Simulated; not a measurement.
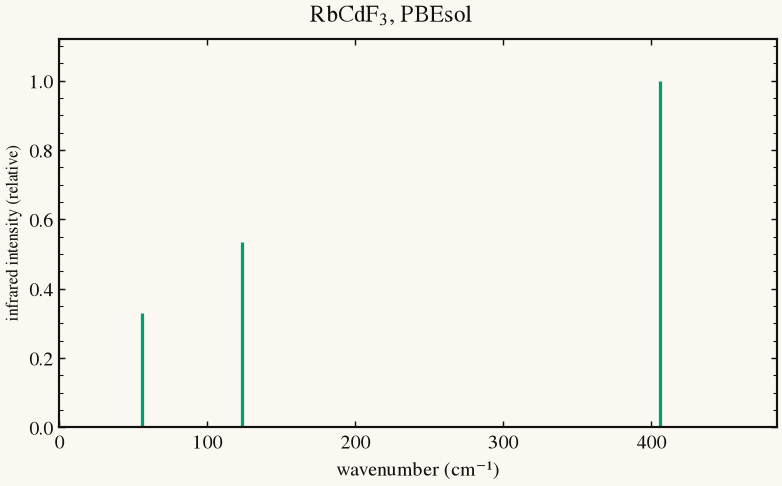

The plot gives the computed infrared spectrum of the zone-centre phonons for RbCdF₃, space group Pm-3m (No. 221). The spectrum is scaled to its strongest line. These are zero-field (TO) frequencies; inactive modes don't show.

Structure:
```
Rb Cd F
1.0
     4.41102    0.00000    0.00000
     0.00000    4.41102    0.00000
     0.00000    0.00000    4.41102
Rb Cd F
1 1 3
Direct
  0.00000 0.00000 0.00000
  0.50000 0.50000 0.50000
  0.00000 0.50000 0.50000
  0.50000 0.00000 0.50000
  0.50000 0.50000 0.00000
```

Method: perturbation theory at the zone centre of a relaxed insulator, optical modes (intensities summed over a level), dielectric tensors and Born charges, a negative frequency is imaginary, spin-unpolarised plane waves. Level: PBEsol.

periodic directions 3; potentials PAW; wave cutoff 420 eV; k mesh 6×6×6.

> Which are the strongest infrared lines?

The strongest infrared line is at 406.3 cm⁻¹, followed by 123.8 (53 % of it) and 56.1 (33 % of it).

Run time: the PBEsol phonon run behind this took 31 s on 4 threads of Arm Neoverse V2, with a peak memory of 1.1 GiB. Launch command: `dft run input.yaml --threads 4 --pin off --max-ram 5529MiB --backend cpu --events-out ev --progress --plain --runs-dir out`. The host was shared with other jobs. The program was a development build.
